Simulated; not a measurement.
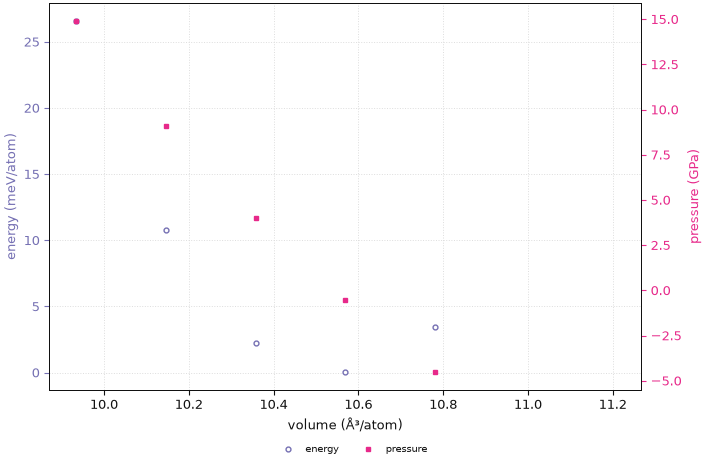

The picture above shows the energy and pressure against volume for Ni, space group P6_3/mmc (No. 194).

The given structure:
```yaml
crystal:
  lattice:
    - [2.44802, 0.00000, 0.00000]
    - [-1.22401, 2.12005, 0.00000]
    - [0.00000, 0.00000, 4.07281]
  atoms:
    - { symbol: Ni, position: [0.66667, 0.33333, 0.75000] }
    - { symbol: Ni, position: [0.33333, 0.66667, 0.25000] }
```

Method: plane-wave DFT, collinear spins; energies at scaled volumes of the given cell, shape and fractions fixed, counted from the fit's minimum, third-order Birch-Murnaghan fit. Level: r2SCAN, collinear spin.

```tsv
setting	value
k mesh	12×12×7
occupations	Fermi–Dirac
smearing width	0.05 eV
potentials	built-in PAW
wave cutoff	500 eV
density cutoff	2000 eV
```

The points at volume 10.99 Å³/atom and 11.20 Å³/atom are left out of the plot. What values does the calculation give there?

```csv
volume (Å³/atom),energy (meV/atom),pressure (GPa)
10.99,11.74,-8.00
11.20,24.38,-11.08
```

Note: state may lie high; the atomic fractions, and in a volume scan the shape, are frozen while scaling, which makes layered, chain and framework solids too stiff.

Cost: a run of the r2SCAN equation of state behind this (2 atoms in its input) needed 1.7 min of wall time on 2 threads of Arm Neoverse V1. The host was shared, so the time is rough. The program was a development build.
